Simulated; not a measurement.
BaWO4: band-structure calculation (part 2 of 2)

The same run, continued: BaWO4 (12 atoms in the cell); DFT, PBE0, plane waves, PAW, no spin polarisation; cutoff 420 eV, 4×4×4 k-mesh, fixed occupations. The structure derives from a Materials Project entry. The geometry comes from this level: r2SCAN.

Geometry of the input (Å; fractional positions):
```
3.9904  -6.3425  -0.0262
3.9904  6.3425  -0.0262
-3.9642  0.0000  4.0167
Ba 0.8750  0.1250  0.7500
Ba 0.1250  0.8750  0.2500
W  0.3750  0.6250  0.7500
W  0.6250  0.3750  0.2500
O  0.5786  0.1714  0.3554
O  0.8286  0.4214  0.1446
O  0.4214  0.8286  0.6446
O  0.1714  0.5786  0.8554
O  0.2232  0.3161  0.3946
O  0.6839  0.7768  0.1054
O  0.7768  0.6839  0.6054
O  0.3161  0.2232  0.8946
```

Output, continued
```
SCF iter   1: F=—  HF=-37223.497672 eV  |F-HF|=—  |Δ(HF+E_count)|=         —  Δρ=6.16e-5  dr2=6.42e-6  ethr=5.28e-7  ⟨swp⟩=3.9  Hψ=3013  notcnv=0
preconditioner: auto → none  [insulator: Δε(μ)=7.112 eV  Ē_g=14.530 eV  n_scr=36 (ndim 8)  ℏωp=22.8 eV  f_vac=0.063]
SCF iter   2: F=—  HF=-37223.497674 eV  |F-HF|=—  |Δ(HF+E_count)|=   2.35e-6  Δρ=3.00e-5  dr2=9.31e-7  ethr=5.85e-9  ⟨swp⟩=5.1  Hψ=5374  notcnv=0
SCF iter   3: F=—  HF=-37223.497676 eV  |F-HF|=—  |Δ(HF+E_count)|=   1.74e-6  Δρ=2.21e-5  dr2=4.15e-7  ethr=7.53e-10  ⟨swp⟩=6.7  Hψ=4338  notcnv=0  defer=5
SCF iter   4: F=—  HF=-37223.497676 eV  |F-HF|=—  |Δ(HF+E_count)|=   1.03e-7  Δρ=1.03e-5  dr2=2.63e-7  ethr=4.16e-10  ⟨swp⟩=4.7  Hψ=4249  notcnv=0
SCF iter   5: F=—  HF=-37223.497676 eV  |F-HF|=—  |Δ(HF+E_count)|=   6.59e-8  Δρ=2.31e-6  dr2=1.60e-8  ethr=2.57e-10  ⟨swp⟩=3.9  Hψ=3654  notcnv=0
SCF iter   6: F=—  HF=-37223.497676 eV  |F-HF|=—  |Δ(HF+E_count)|=   8.34e-8  Δρ=2.67e-6  dr2=8.31e-9  ethr=1.05e-11  ⟨swp⟩=7.1  Hψ=4817  notcnv=0  defer=45
SCF iter   7: F=-37223.497676 eV  HF=-37223.497676 eV  |F-HF|=7.28e-10  |Δ(HF+E_count)|=   2.28e-9  Δρ=1.00e-6  dr2=2.11e-9  ethr=8.51e-12  ⟨swp⟩=3.2  Hψ=3007  notcnv=0  defer=2
SCF 3 converged in 7 iterations: F = -37223.497676 eV  dr2 = 2.11e-9
  Residual-converged pass: ⟨swp⟩=3.0  Hψ=3818  notcnv=0  max |occ|·‖R‖ = 8.0e-7 eV (tolerance 1.1e-6 eV)  dr2=2.00e-9  dr2_onsite=1.14e-10  max |Δocc| = 0.0e0
hybrid outer 2: dexx = +2.630e-6 eV, tail = 3.43e-8 eV, Δε = 1.96e-3 eV (about 4.20e-5 eV left of the loop's levels), ΔF = 1.85e-2 eV/Å (tail 1.86e-3)
Frozen-core exchange: fock
SCF iter   1: F=—  HF=-37223.497676 eV  |F-HF|=—  |Δ(HF+E_count)|=         —  Δρ=3.09e-6  dr2=8.02e-9  ethr=1.78e-10  ⟨swp⟩=8.0  Hψ=3825  notcnv=0
preconditioner: auto → none  [insulator: Δε(μ)=7.111 eV  Ē_g=14.530 eV  n_scr=36 (ndim 8)  ℏωp=22.8 eV  f_vac=0.063]
SCF iter   2: F=-37223.497676 eV  HF=-37223.497676 eV  |F-HF|=5.46e-10  |Δ(HF+E_count)|=   1.94e-9  Δρ=8.84e-7  dr2=1.06e-9  ethr=7.64e-12  ⟨swp⟩=3.7  Hψ=3619  notcnv=0
SCF 4 converged in 2 iterations: F = -37223.497676 eV  dr2 = 1.06e-9
  Residual-converged pass: ⟨swp⟩=3.3  Hψ=3852  notcnv=0  max |occ|·‖R‖ = 8.4e-7 eV (tolerance 8.6e-7 eV)  dr2=1.07e-9  dr2_onsite=6.45e-11  max |Δocc| = 0.0e0
```

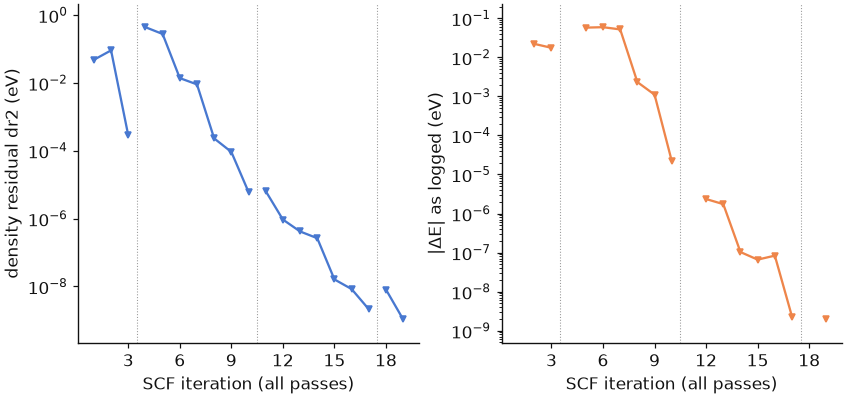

Figure 1. Convergence of the self-consistent field: density residual dr2 and size of the energy change against the SCF iteration. The run starts with a semilocal functional; after that each stretch between dotted lines is one SCF of the hybrid functional between two exact rebuilds of the exchange operator by the outer loop. Early passes are stopped at a loose threshold. The passes take 3, 7, 7 and 2 iterations.

```
hybrid outer 3: dexx = +1.912e-9 eV, tail = 2.26e-9 eV, Δε = 3.34e-5 eV (about 9.10e-6 eV left of the loop's levels), ΔF = 1.21e-4 eV/Å (tail 3.66e-4)
the search or the solves at the SCF's close seem to have found levels that the self-consistency loop had missed (the run counts 3). By its estimate they hold under 1e-12 electrons; where the run keeps them, the occupations were computed again with them
NSCF: frozen V_eff on 10 k-points
hybrid SCF converged: 3 outer / 16 inner (+3 warm-up), last move |dexx| = 1.91e-9 eV, tail = 2.26e-9 eV
Stability not checked: this state was not tested for a lower state beside it, because the functional holds exact exchange (a hybrid, or Hartree-Fock), whose exchange loop this test does not read (fock_operator; see scf.lower_state_search)
Free energy (F): -37223.497676 eV
Frozen-core exchange: fock
Harris-Foulkes:  -37223.497676 eV  (|F-HF|=5.46e-10)
Internal energy: -37223.497676 eV  (E = F + TS)
E sigma→0 (E₀):  -37223.497676 eV
Fermi energy:    4.432847 eV
--- Per-component energies (eV) ---
  E_band       = -949.612712
  E_kinetic    = 2635.100250
  E_local      = -6696.832963  (includes V_loc(G=0)·N_el)
  E_nonlocal   = 488.662593
  E_hartree    = 2473.291191
  E_xc         = -1124.943816
  E_vxc        = -1157.262852  (∫ρ·V_xc dr)
  E_exx        = -312.873088  (= α·E_x^exact, valence–valence)
  E_paw        = -28861.631395  (= ΣΔE_a)
  E_vpaw       = -540.135638  (= ΣTr[D̂ρ^β])
  E_aug_tail   = 0.019323  (compensation charges beyond the density's cutoff)
  E_ewald      = -5817.901426
  E_core_change = -6.388347  (= ΣΔE_core)
  E_smearing   = -0.000000  (= −TS)
  E_closure    = 0.000003  (closes the sum)
  Σ components = -37223.497676   (vs F -37223.497676, Δ=0.00e0)
--- Forces (eV/Å), atoms counted from 1 ---
  atom   1  Ba     0.00000000    -0.00014501     0.00000000
  atom   2  Ba    -0.00000000     0.00014501    -0.00000000
  atom   3  W      0.00000000    -0.00018471     0.00000000
  atom   4  W     -0.00000000     0.00018471    -0.00000000
  atom   5  O      0.31522151     0.24248620    -0.09498910
  atom   6  O     -0.31522151     0.24248620     0.09498910
  atom   7  O     -0.31522151    -0.24248620     0.09498910
  atom   8  O      0.31522151    -0.24248620    -0.09498910
  atom   9  O      0.09514952     0.24255570     0.31523288
  atom  10  O     -0.09514952     0.24255570    -0.31523288
  atom  11  O     -0.09514952    -0.24255570    -0.31523288
  atom  12  O      0.09514952    -0.24255570     0.31523288
  max |Σ_I F_I| component: 5.55e-17 eV/Å
--- Stress (GPa, compression-positive) ---
       -0.968574       0.000000      -0.000737
        0.000000      -1.035064       0.000000
       -0.000737       0.000000      -0.969046
  P = ⅓ Tr σ = -0.9909 GPa (-9.909 kbar)
--- Band table (eV; the first three rows and the last of 24) ---
  k-point 0: bands = ["-72.0183", "-72.0181", "-35.1187", "-35.1187", "-35.1166", "-35.1166", "-35.0980", "-35.0883", "-21.0785", "-20.9755", "-13.6656", "-13.2999", "-13.1035", "-12.9261", "-12.9260", "-12.8922", "-12.7935", "-12.7933", "-5.3735", "-5.3545", "-5.3544", "-5.1118", "-5.1066", "-5.1066", "0.5582", "0.6704", "0.6705", "0.7776", "0.8017", "1.2135", "1.3205", "1.3995", "1.3995", "1.4302", "1.6574", "1.6738", "3.0103", "3.1341", "3.1341", "3.4733", "3.5286", "3.5287", "3.5826", "3.9476", "3.9476", "4.1701", "4.4328", "4.4328", "11.5939", "11.8080", "12.0352", "12.1981", "12.3082", "13.0433", "13.0434"]
  k-point 1: bands = ["-72.0183", "-72.0182", "-35.1186", "-35.1184", "-35.1173", "-35.1170", "-35.0964", "-35.0895", "-21.0600", "-20.9890", "-13.6783", "-13.3645", "-13.0481", "-12.9324", "-12.9297", "-12.8516", "-12.8326", "-12.7801", "-5.3708", "-5.3334", "-5.3200", "-5.1581", "-5.1085", "-5.1062", "0.4904", "0.5475", "0.7761", "0.8940", "0.9702", "1.1326", "1.1844", "1.3564", "1.3822", "1.5470", "1.6454", "1.9776", "2.8099", "2.9813", "3.0662", "3.4219", "3.6308", "3.6486", "3.6982", "4.0239", "4.0530", "4.0560", "4.1091", "4.3325", "11.7461", "11.9396", "11.9482", "12.2897", "12.9077", "13.0097", "13.4028"]
  k-point 2: bands = ["-72.0182", "-72.0182", "-35.1182", "-35.1182", "-35.1178", "-35.1178", "-35.0927", "-35.0927", "-21.0231", "-21.0231", "-13.5207", "-13.5207", "-12.9563", "-12.9563", "-12.8847", "-12.8847", "-12.8552", "-12.8552", "-5.3399", "-5.3399", "-5.2626", "-5.2626", "-5.1272", "-5.1272", "0.6969", "0.6969", "0.7993", "0.7993", "1.0567", "1.0567", "1.2577", "1.2577", "1.4121", "1.4121", "1.9032", "1.9032", "2.9126", "2.9126", "3.1305", "3.1305", "3.7092", "3.7092", "3.8126", "3.8126", "4.0814", "4.0814", "4.1611", "4.1611", "11.7167", "11.7167", "12.1927", "12.1927", "13.0485", "13.0485", "13.3223"]
  k-point 23: bands = ["-72.0182", "-72.0182", "-35.1182", "-35.1182", "-35.1178", "-35.1178", "-35.0927", "-35.0927", "-21.0231", "-21.0231", "-13.5207", "-13.5207", "-12.9563", "-12.9563", "-12.8847", "-12.8847", "-12.8551", "-12.8551", "-5.3399", "-5.3399", "-5.2626", "-5.2626", "-5.1272", "-5.1272", "0.6969", "0.6969", "0.7994", "0.7994", "1.0568", "1.0568", "1.2577", "1.2577", "1.4121", "1.4121", "1.9031", "1.9031", "2.9126", "2.9126", "3.1305", "3.1305", "3.7093", "3.7093", "3.8126", "3.8126", "4.0814", "4.0814", "4.1611", "4.1611", "11.7167", "11.7167", "12.1927", "12.1927", "13.0486", "13.0486", "13.3222"]
```

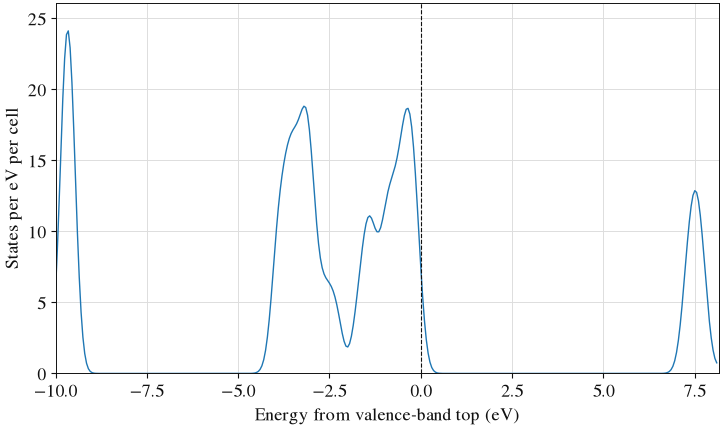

Figure 2. Density of states (the curve is built from the levels of the k mesh with Gaussians 0.4 eV wide, which also blur the band edges), with energies from the valence-band top. There is a gap of 7.11 eV on the k-point mesh. Small ripples come from the finite k-point mesh.

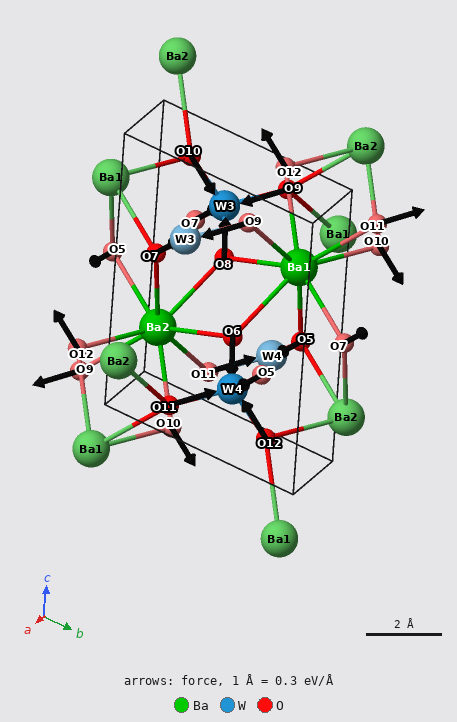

Figure 3. Forces on the atoms as black arrows (ball-and-stick view of the reduced cell, seen slightly off an axis; neighbours outside the cell are drawn fainter; atoms are numbered from 1 in the order of the input). The largest act on all 8 O atoms (0.41 eV/Å). The geometry is not a stationary point of this energy.

The PBE0 single point behind this (12 atoms in its input) took 6.4 min of wall time on 4 threads of Arm Neoverse V1, with a peak memory of 6.1 GiB. The command was `dft run input.yaml --threads 4 --pin off --max-ram 7372MiB --backend cpu --events-out ev --progress --plain --runs-dir out`. The host was shared, and the program was a development build.
